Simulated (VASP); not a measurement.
## Sb: 7 runs along one coordinate

System: Sb (I4/mmm, 1 atom in the cell).
Method: Kohn-Sham DFT of a periodic cell, PBEsol, VASP PAW PBE potentials, recommended, no spin polarisation (VASP 6.6.1).

The 7 runs differ only in the geometry, by an even scaling of the cell at fixed fractional positions. The structure derives from a Materials Project entry.

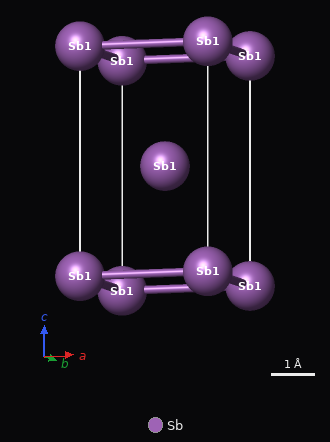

Figure 1. The structure of run 4 (ball-and-stick view of the cell 2 times as large as that of the calculation, set on its symmetry axes, seen at an oblique angle; atoms are numbered from 1 in the order of the input).

**INCAR of run 4**
```
SYSTEM = Sb
PREC = Accurate ; ENCUT = 520
EDIFF = 1E-7 ; ISMEAR = -1
SIGMA = 0.05 ; LREAL = .False.
LASPH = .True. ; NELM = 80
ALGO = Normal ; ISIF = 2
LWAVE = .False. ; LCHARG = .False.
GGA = PS ; NBANDS = 8
```

**KPOINTS of run 4**
```
regular mesh
0
Gamma
  12 12 12
  0 0 0
```

**POSCAR of run 4**
```
Sb
1.0
   -1.5765401831      1.5765401831      2.7119384313
    1.5765401831     -1.5765401831      2.7119384313
    1.5765401831      1.5765401831     -2.7119384313
Sb
1
Direct
    0.0000000000      0.0000000000      0.0000000000
```

Command:
```bash
cat potpaw_PBE.64/Sb/POTCAR > POTCAR
mpirun -np 1 vasp_std > vasp.out
```

Lattice vectors (Å) and fractional positions of run 4:
```
  -1.576540    1.576540    2.711938
   1.576540   -1.576540    2.711938
   1.576540    1.576540   -2.711938
Sb  0.000000  0.000000  0.000000
```

Run 3 differs from it as follows:
```diff
-   -1.5765401831      1.5765401831      2.7119384313
-    1.5765401831     -1.5765401831      2.7119384313
-    1.5765401831      1.5765401831     -2.7119384313
+   -1.5659590577      1.5659590577      2.6937369538
+    1.5659590577     -1.5659590577      2.6937369538
+    1.5659590577      1.5659590577     -2.6937369538
```

**Results, with one run withheld**

| run | volume per atom (Å³) | free energy per atom, from the lowest run given (meV) | pressure (GPa) |
| --- | --- | --- | --- |
| 1 | 25.344 | 8.60 | 3.22 |
| 2 | 25.883 | 0.62 | 1.55 |
| 3 | 26.423 | ? | ? |
| 4 | 26.962 | 0.00 | −1.27 |
| 5 | 27.501 | 6.28 | −2.45 |
| 6 | 28.040 | 16.33 | −3.50 |
| 7 | 28.580 | 29.72 | −4.44 |

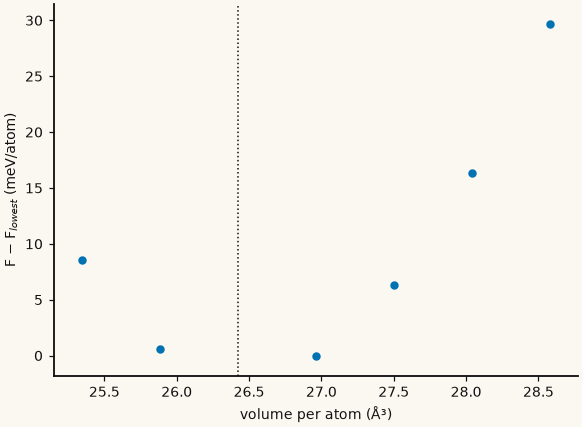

Figure 2. Free energy per atom of the runs given; the dotted line marks run 3.

Fit the runs given and predict run 3.

A cubic polynomial in V^(−2/3) (the Birch–Murnaghan form), fitted to the 6 runs given, misses them by at most 0.01 meV per atom. With x = V^(−2/3) − 0.11108 Å⁻², it reads F = 0.41208 − 3138.2 x + 9.8902e+05 x² + 3.0309e+06 x³ (meV per atom). At run 3 it gives −2.06 meV per atom, and the run itself gives −2.06. The slope of the fit gives a pressure −dF/dV of 0.06 GPa there, and the run prints 0.06 GPa. The fit has its minimum at 26.447 Å³ per atom, where V d²F/dV² gives 68.6 GPa. Cell shape and fractional positions are held, so this is the stiffness under even scaling; the relaxed bulk modulus wasn't computed.

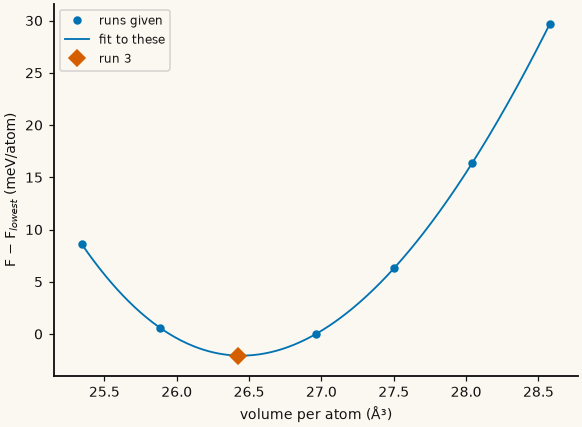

Figure 3. The fit and the withheld run.

**OSZICAR and lines of OUTCAR (run 3)**
```
N       E                     dE             d eps       ncg     rms          rms(c)
DAV:   1     0.426262087136E+01    0.42626E+01   -0.16573E+03  2608   0.407E+02
DAV:   2    -0.424124584114E+01   -0.85039E+01   -0.82811E+01  3704   0.519E+01
DAV:   3    -0.432526628243E+01   -0.84020E-01   -0.83861E-01  3120   0.586E+00
DAV:   4    -0.432552870128E+01   -0.26242E-03   -0.26241E-03  4080   0.396E-01
DAV:   5    -0.432552917730E+01   -0.47602E-06   -0.47637E-06  3288   0.102E-02    0.177E+00
DAV:   6    -0.432015701595E+01    0.53722E-02   -0.23904E-03  3152   0.227E-01    0.102E+00
DAV:   7    -0.431725674713E+01    0.29003E-02   -0.48001E-03  3072   0.322E-01    0.411E-02
DAV:   8    -0.431724929075E+01    0.74564E-05   -0.81133E-05  3544   0.656E-02    0.856E-03
DAV:   9    -0.431724936428E+01   -0.73528E-07   -0.95762E-07  3776   0.712E-03
   1 F= -.43172494E+01 E0= -.43145377E+01  d E =-.542328E-02
[... from OUTCAR:]
  free energy    TOTEN  =        -4.31724936 eV
  energy without entropy =       -4.31182608  energy(sigma->0) =       -4.31453772
 E-fermi :   8.6305     XC(G=0): -10.4047     alpha+bet :-13.5487
  free  energy   TOTEN  =        -4.3172493643 eV
  energy  without entropy=       -4.3118260839  energy(sigma->0) =       -4.31453772
```

Time and hardware: 6 timed runs behind this (PBEsol equation of state) took 17 to 20 s of wall time each (median 19 s), on one MPI rank of Intel Xeon Platinum 8488C (Sapphire Rapids). The hosts were shared with other jobs, which can slow a run.
